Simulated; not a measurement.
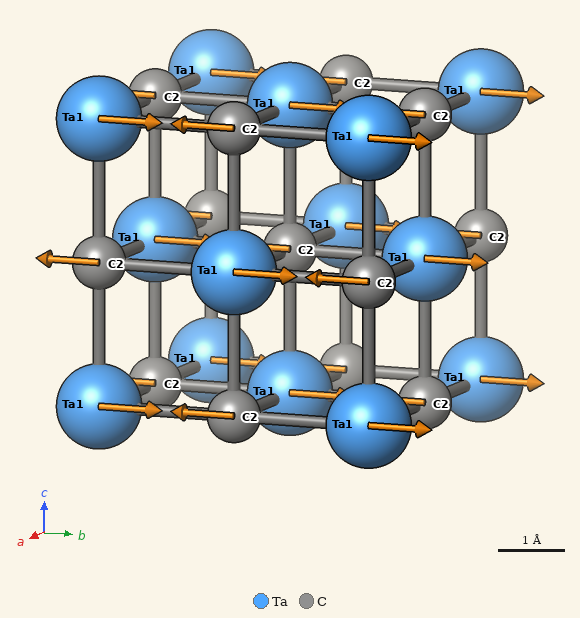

A symmetric starting cell of TaC. The orange arrows show how the atoms are displaced (without the part that the change of the cell carries along), magnified 10 times. Besides, the cell is strained by +6.2 % along b and +0.2 % across it (volume +6.7 %). A ball-and-stick model of the conventional cell (4 times the calculation's cell), seen slightly off an axis. Lengths and directions refer to the drawn axes.

All numbers below come from DFT PBE, scalar-relativistic, plane waves, PAW. Settings: plane-wave cutoff 420 eV; k-point mesh 14 × 14 × 14; occupations gaussian; smearing width 0.1 eV; no spin polarisation.

Question: How are the atoms displaced, and what does the calculation give?

Answer: Atoms are displaced by 0.11 Å relative to the cell: C2 0.11 Å along −b, Ta1 0.11 Å along +b. No relaxation follows. The starting cell wasn't computed here and needn't be at equilibrium, so pressure and forces aren't due to the change alone. The pressure is −8.9 GPa (not all of it need come from the change, since the unchanged cell can be under pressure at this level too). The principal stresses (compression positive) are −16.3 GPa along b and −5.2 GPa across it. The largest forces, 1.2 eV/Å, act on Ta1 and C2; on Ta1 it points along −b. The forces point straight back along the displacements (cosine −1.00). Near-neighbour distances before and after: C–Ta 2.227 → 2.153 to 2.578 Å. The space group (tolerance 0.01 Å) goes from Fm-3m (No. 225) to I4mm (No. 107).

Time and hardware: the PBE single point behind this (2 atoms in its input) needed 10 s (wall time) on one thread (processor not recorded). The program was a development build.
